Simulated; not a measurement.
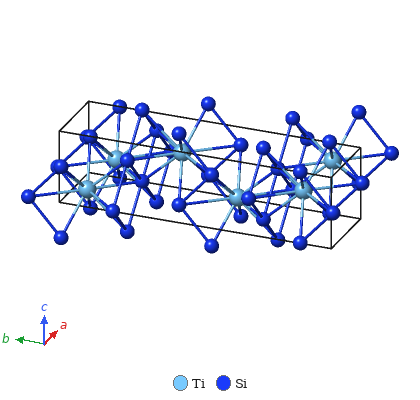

TiSi2, space group Cmcm (No. 63), a = 3.517 Å, b = 13.348 Å, c = 3.556 Å, α = 90.00°, β = 90.00°, γ = 90.00°. Source: the end point of a relaxation with DFT PBEsol, scalar-relativistic, plane waves, PAW. Forms under 0.4 % of the area are left out.

**What shape follows from the Bravais–Friedel–Donnay–Harker rule?**

The forms computed, by share of the surface:

| form | faces | d (Å) | share of area (%) |
| --- | --- | --- | --- |
| {020} | 2 | 6.674 | 44.3 |
| {110} | 4 | 3.401 | 25.9 |
| {021} | 4 | 3.138 | 24.7 |
| {111} | 8 | 2.458 | 5.1 |

The crystal is plate-like. Widths along a, b and c stand as 1.00 : 0.49 : 1.19.

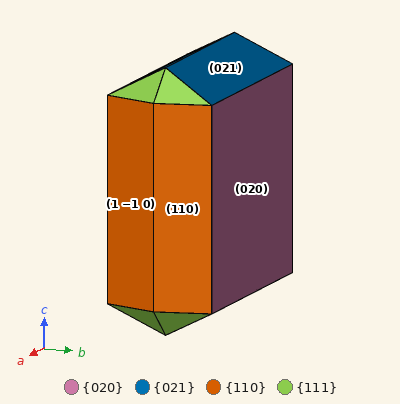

The computed shape, faces indexed. The rule is geometric and ignores bonding and growth conditions.

A run of the PBEsol cell relaxation behind this (6 atoms in its input) took 94 s of wall time on one thread of Intel Xeon 6975P-C (Granite Rapids), with a peak memory of 0.69 GiB. The host was shared, and the program was a development build.
